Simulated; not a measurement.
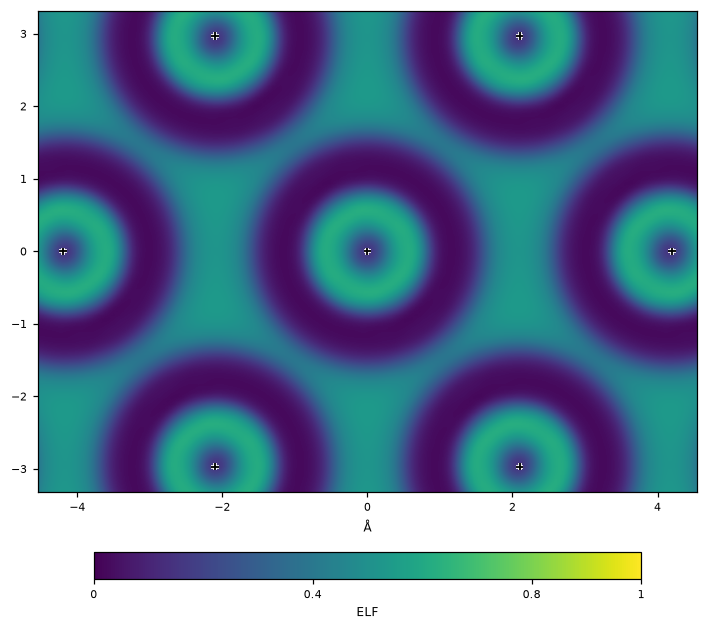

The electron localisation function on a plane through atoms (crosses mark nuclei in the plane).

The calculation used DFT PBE, scalar-relativistic, plane waves, PAW.

Candidates:
A. Na, a = 4.20 Å, b = 4.20 Å, c = 4.20 Å, α = 90.00°, β = 90.00°, γ = 90.00°. Space group Im-3m; a cell that goes back to a database of computed crystals (as listed there, or changed since), not necessarily the ambient phase; computed without spin polarisation.
B. MgO, a = 6.02 Å, b = 6.02 Å, c = 6.02 Å, α = 60.00°, β = 60.00°, γ = 60.00°. Space group Fm-3m; a cell that goes back to a database of computed crystals (as listed there, or changed since), not necessarily the ambient phase.
C. LiMg7O8 (cell with a defect), a = 6.02 Å, b = 6.02 Å, c = 6.02 Å, α = 60.00°, β = 60.00°, γ = 60.00°. Spin-polarised.

Question: Which system is this?

Answer: Candidate A: Na on the (11̄0) plane of the conventional cell, which holds Na. Na–Na (3.63 Å): the ELF is about 0.40 at the midpoint.

Wall-clock times: PBE single point (16 atoms), 2.6 s; PBE cell relaxation, 6.8 s; PBE relaxation (16 atoms), 79 s. They ran on 4 threads of AMD EPYC (Zen 3). The times give a sense of scale, and aren't a controlled comparison. The hosts were shared, so the times are rough. The program was a development build.
